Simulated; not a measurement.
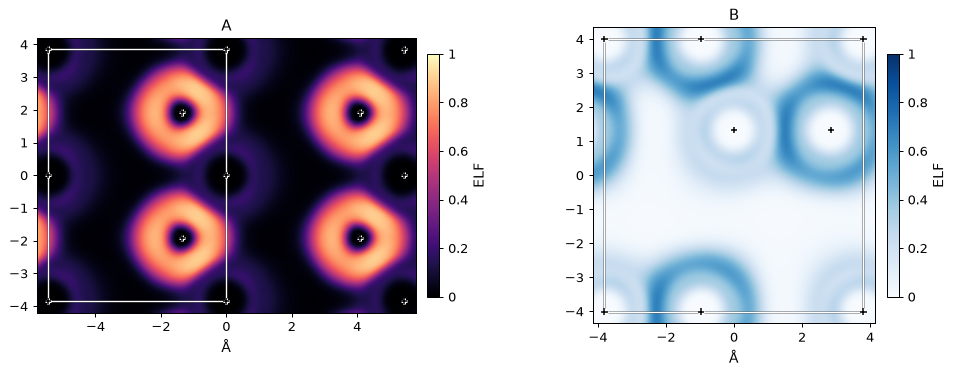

The electron localisation function of 2 systems, each on a plane through atoms (crosses mark nuclei in the plane).

Method: DFT r2SCAN, scalar-relativistic, plane waves, PAW.

System 1: ZnS, the (110) plane of the conventional cell. Space group F-43m; computed pressure about −2 GPa in this cell.

```cif
data_structure
_symmetry_space_group_name_H-M 'P 1'
_symmetry_Int_Tables_number 1
_cell_length_a 5.4430
_cell_length_b 5.4430
_cell_length_c 5.4430
_cell_angle_alpha 90.000
_cell_angle_beta 90.000
_cell_angle_gamma 90.000
_cell_volume 161.25
loop_
_atom_site_label
_atom_site_type_symbol
_atom_site_fract_x
_atom_site_fract_y
_atom_site_fract_z
_atom_site_occupancy
Zn1 Zn 0.25000 0.75000 0.25000 1
Zn2 Zn 0.75000 0.75000 0.75000 1
Zn3 Zn 0.75000 0.25000 0.25000 1
Zn4 Zn 0.25000 0.25000 0.75000 1
S1 S 0.50000 0.50000 0.00000 1
S2 S 0.00000 0.50000 0.50000 1
S3 S 0.00000 0.00000 0.00000 1
S4 S 0.50000 0.00000 0.50000 1
```

System 2: InSb, the (110) plane of the conventional cell. Space group P6₃mc; a cell that goes back to a database of computed crystals (as listed there, or changed since), not necessarily the ambient phase.

```cif
data_structure
_symmetry_space_group_name_H-M 'P 1'
_symmetry_Int_Tables_number 1
_cell_length_a 4.6221
_cell_length_b 4.6231
_cell_length_c 7.6132
_cell_angle_alpha 90.000
_cell_angle_beta 90.000
_cell_angle_gamma 119.993
_cell_volume 140.89
loop_
_atom_site_label
_atom_site_type_symbol
_atom_site_fract_x
_atom_site_fract_y
_atom_site_fract_z
_atom_site_occupancy
In1 In 0.66648 0.33352 0.98802 1
In2 In 0.33296 0.66648 0.48802 1
Sb1 Sb 0.66627 0.33311 0.36198 1
Sb2 Sb 0.33317 0.66689 0.86198 1
```

### Which map belongs to which system?

Panel A is system 1, ZnS: the plane holds Zn and S. Zn–S (2.36 Å): the ELF peaks at about 0.90 in the valence shell of S, 0.8 Å from its nucleus, and is about 0.60 at the midpoint. Panel B is system 2, InSb: the plane holds In and Sb. In–Sb (2.84 Å): the ELF peaks at about 0.70 between the atoms.

Wall times: r2SCAN single point (2 atoms), 31 s; r2SCAN cell relaxation (4 atoms), 4.7 min. They ran on one thread of Intel Xeon Platinum 8488C (Sapphire Rapids). Launch command: `dft run input.yaml --threads 1 --pin off --max-ram 2560MiB --backend cpu --events-out ev --progress --plain --runs-dir out`. This isn't a like-for-like benchmark. The hosts were shared with other jobs. The program was a development build.
